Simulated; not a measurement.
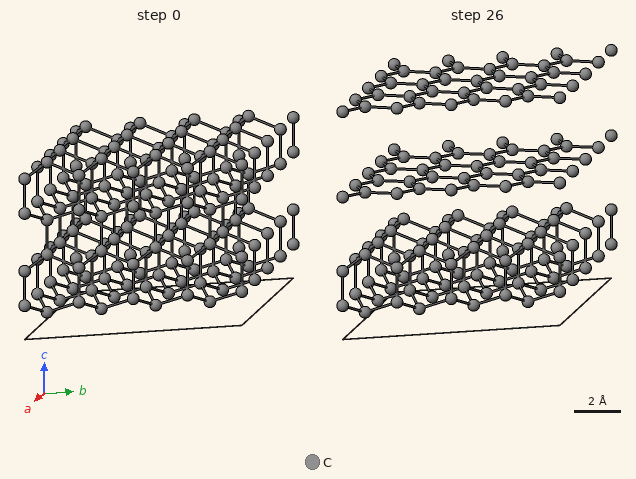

The structure of a slab of composition C (cut from the P6_3/mmc phase) before (left) and after (right) a constrained relaxation, at one scale.

Style: ball-and-stick. Shown: the 2 × 2 repeat of the cell, outlined in the plane, without the vacuum (origin shifted), slightly off an axis.

Case: lower part held, upper part relaxed from the bulk's places. The slab is the (0 0 1) face of C. 16 atoms are held fixed.

Level of theory: DFT PBEsol, scalar-relativistic, plane waves, PAW.

Input
```yaml
crystal:
  lattice:
    - [4.9976299355, 0.0, 0.0]
    - [-2.4988149677, 4.3280744828, 0.0]
    - [0.0, 0.0, 21.7638682922]
  atoms:
    - { symbol: C, position: [0.1666666667, 0.3333333333, 0.3446078564] }
    - { symbol: C, position: [0.1666666667, 0.8333333333, 0.3446078564] }
    - { symbol: C, position: [0.6666666667, 0.3333333333, 0.3446078564] }
    - { symbol: C, position: [0.6666666667, 0.8333333333, 0.3446078564] }
    - { symbol: C, position: [0.3333333333, 0.1666666667, 0.3686208106] }
    - { symbol: C, position: [0.3333333333, 0.6666666667, 0.3686208106] }
    - { symbol: C, position: [0.8333333333, 0.1666666667, 0.3686208106] }
    - { symbol: C, position: [0.8333333333, 0.6666666667, 0.3686208106] }
    - { symbol: C, position: [0.3333333333, 0.1666666667, 0.4401983008] }
    - { symbol: C, position: [0.3333333333, 0.6666666667, 0.4401983008] }
    - { symbol: C, position: [0.8333333333, 0.1666666667, 0.4401983008] }
    - { symbol: C, position: [0.8333333333, 0.6666666667, 0.4401983008] }
    - { symbol: C, position: [0.1666666667, 0.3333333333, 0.4642112549] }
    - { symbol: C, position: [0.1666666667, 0.8333333333, 0.4642112549] }
    - { symbol: C, position: [0.6666666667, 0.3333333333, 0.4642112549] }
    - { symbol: C, position: [0.6666666667, 0.8333333333, 0.4642112549] }
    - { symbol: C, position: [0.1666666667, 0.3333333333, 0.5357887451] }
    - { symbol: C, position: [0.1666666667, 0.8333333333, 0.5357887451] }
    - { symbol: C, position: [0.6666666667, 0.3333333333, 0.5357887451] }
    - { symbol: C, position: [0.6666666667, 0.8333333333, 0.5357887451] }
    - { symbol: C, position: [0.3333333333, 0.1666666667, 0.5598016992] }
    - { symbol: C, position: [0.3333333333, 0.6666666667, 0.5598016992] }
    - { symbol: C, position: [0.8333333333, 0.1666666667, 0.5598016992] }
    - { symbol: C, position: [0.8333333333, 0.6666666667, 0.5598016992] }
    - { symbol: C, position: [0.3333333333, 0.1666666667, 0.6313791894] }
    - { symbol: C, position: [0.3333333333, 0.6666666667, 0.6313791894] }
    - { symbol: C, position: [0.8333333333, 0.1666666667, 0.6313791894] }
    - { symbol: C, position: [0.8333333333, 0.6666666667, 0.6313791894] }
    - { symbol: C, position: [0.1666666667, 0.3333333333, 0.6553921436] }
    - { symbol: C, position: [0.1666666667, 0.8333333333, 0.6553921436] }
    - { symbol: C, position: [0.6666666667, 0.3333333333, 0.6553921436] }
    - { symbol: C, position: [0.6666666667, 0.8333333333, 0.6553921436] }
basis:
  ecutwfc: 420
kpoints:
  mp_grid: { grid: [6, 6, 1] }
hamiltonian:
  xc: pbesol
scf:
  occupations: { method: gaussian, width: 0.05 }
output:
  forces: true
  eigenvalues: true
  write_density: true
  write_potential: true
  elf: true
  volumetric_format: npy
relax:
  adjacent_minimum: "off"
  f_tol: 0.02
  max_steps: 90
  constraints: [{ sites: [0, 1, 2, 3, 4, 5, 6, 7, 8, 9, 10, 11, 12, 13, 14, 15] }]
efield:
  axis: 3
  dipole_correction: true
  ramp_width: 0.04
```

Run as
```bash
dft run input.yaml --threads 4 --pin off --max-ram 10240MiB --backend cpu --events-out ev --progress --plain --runs-dir out
```

What changed between the two?

The largest moves, 3.03 Å, are those of C25, C26, C27 and C28. C25 goes along the normal (+c). The lattice vectors keep their values. Some distances before and after: C21–C25 1.558 → 3.846 Å, C13–C17 1.558 → 2.803 Å, C17–C21 1.534 → 1.443 Å. Near contacts open, among them: C13–C17 (1.56 → 2.80 Å), C14–C18 (1.56 → 2.80 Å), C15–C19 (1.56 → 2.80 Å), C16–C20 (1.56 → 2.80 Å). Bond angles that change, for instance: C30–C28–C31 109.0° → 120.0°. Over 25 accepted moves (26 points after the start) the energy falls by 4.526 eV per cell of the calculation. The largest force component left free by the constraints goes from 4.5 to 0.012 eV/Å. 1 step only repeated the SCF at the same geometry. The run may lie on a higher electronic state than the lowest, so the end point isn't shown to be the ground-state structure.

Timing: the PBEsol relaxation behind this (32 atoms in its input) needed 3.8 min on 4 threads of Intel Xeon Platinum 8488C (Sapphire Rapids), with a peak memory of 1.3 GiB. The host was shared with other jobs. The program was a development build.
